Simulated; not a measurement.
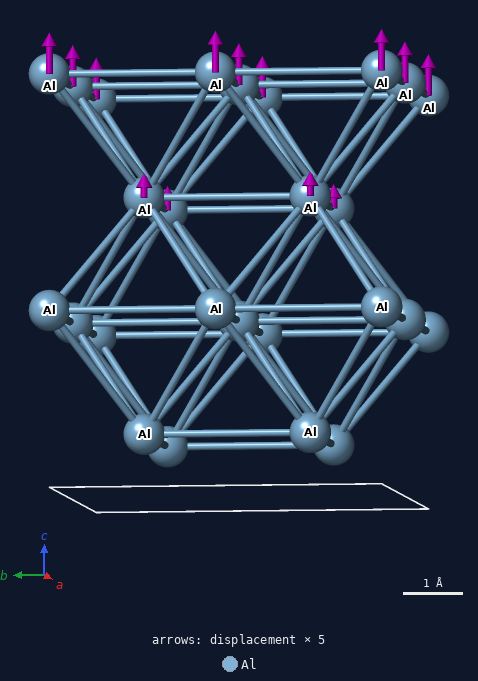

A constrained relaxation of a slab of composition Al (cut from the Fm-3m phase). The starting structure is drawn; purple arrows show the displacements, 5 times their true length.

Style: ball-and-stick. Shown: the cell of the calculation, outlined in the plane, without the vacuum, from a free direction.

Case: clean slab, lower half held. The slab is the (1 0 0) face of Al. 8 atoms are held fixed.

Computed with DFT PBE, scalar-relativistic, plane waves, PAW. Settings: plane-wave cutoff 420 eV; k-point mesh 5 × 5 × 1; occupations gaussian; smearing width 0.1 eV; no spin polarisation; dipole correction; atoms relaxed in a fixed cell; force threshold 0.03 eV/Å; at most 70 steps.

What happened in the run?

The energy falls by 78.1 meV per cell of the calculation in 2 geometry steps. Largest force component left free by the constraints: 0.22 eV/Å at the start, 0.0073 eV/Å at the end. The largest moves, 0.14 Å, are those of Al atoms. The cell doesn't change. Among the contacts that change: Al–Al 2.857 → 2.917 Å.

Cost: a run of the PBE relaxation behind this (16 atoms in its input) took 16 s (wall time) on 4 threads of Intel Xeon Platinum 8259CL (Skylake/Cascade Lake), with a peak memory of 1.1 GiB. The host was shared, and the program was a development build.
